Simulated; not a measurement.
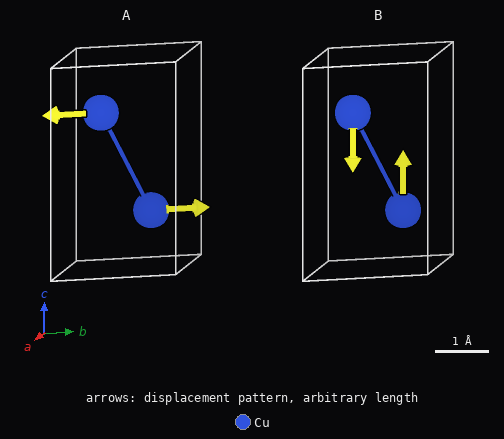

Modes of solid Cu, space group P6₃/mmc (No. 194), at the zone centre (one member of each degenerate set). The yellow arrows are the displacements of the atoms (eigenvector over the root of the mass), of arbitrary overall length and sign. A ball-and-stick model of the cell of the calculation, seen slightly off an axis.

Theory: DFT PBEsol, scalar-relativistic, plane waves, PAW.

> Give the symmetry species and the selection rules of each.

A is E₂g, Raman-active by symmetry (114 cm⁻¹). B is B₁g, silent by symmetry (neither infrared- nor Raman-active) (263 cm⁻¹). The crystal has a centre of inversion, so no mode is both. In a metal the free carriers screen the infrared response.

Timing: the PBEsol phonon run behind this took 4 min of wall time on 2 threads of Intel Xeon at 2.5 GHz (Skylake/Cascade Lake), with a peak memory of 2.1 GiB. The host was shared, so the time is rough. The program was a development build.
